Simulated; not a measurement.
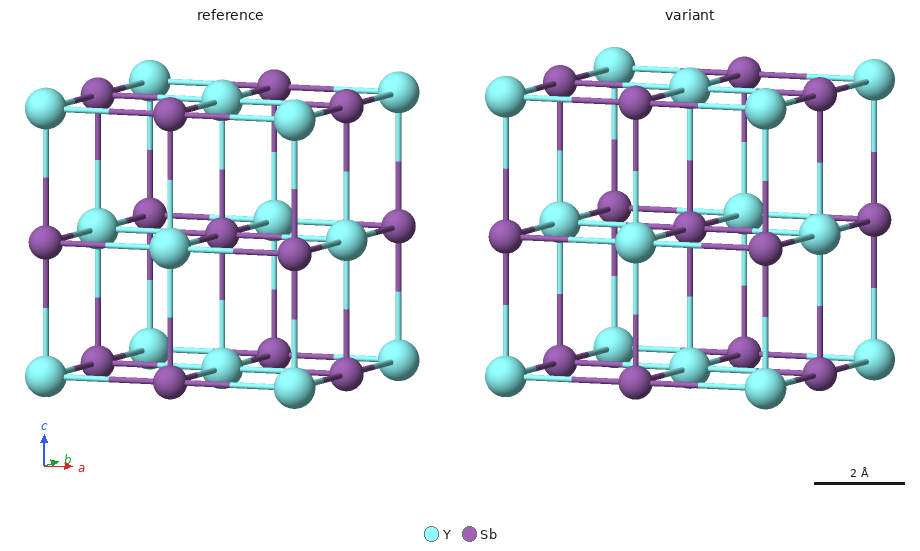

Left: a symmetric starting cell of YSb (made from another compound by putting Sb in place of As). Right: the same structure after one change, at the same scale. The picture is a ball-and-stick view of the conventional cell (4 times the calculation's cell), seen slightly off an axis. Lengths and directions refer to the drawn axes.

All numbers below come from an electronic-structure code, DFT PBE, scalar-relativistic, plane waves, PAW. (plane-wave cutoff 420 eV; k-point mesh 12 × 12 × 12; occupations gaussian; smearing width 0.1 eV; no spin polarisation)

Which change leads from the left to the right?

All lengths are scaled by +4.4 % (volume +13.8 %), the atoms keeping their fractional coordinates. No relaxation follows. The starting cell wasn't computed here and needn't be at equilibrium, so the pressure needn't be due to the change alone.

And its effect?

Among the bonded contacts that change: Sb–Y 3.005 → 3.138 Å. The space group stays Fm-3m (No. 225). The pressure is −1.9 GPa (not all of it need come from the change, since the unchanged cell can be under pressure at this level too). All forces vanish by symmetry.

Run time: the PBE single point behind this (2 atoms in its input) took 7.6 s (wall time) on one thread (processor not recorded). Command: `dft run input.yaml --threads 1 --pin off --max-ram 1331MiB --backend cpu --events-out ev --progress --plain --runs-dir out`. The program was a development build.
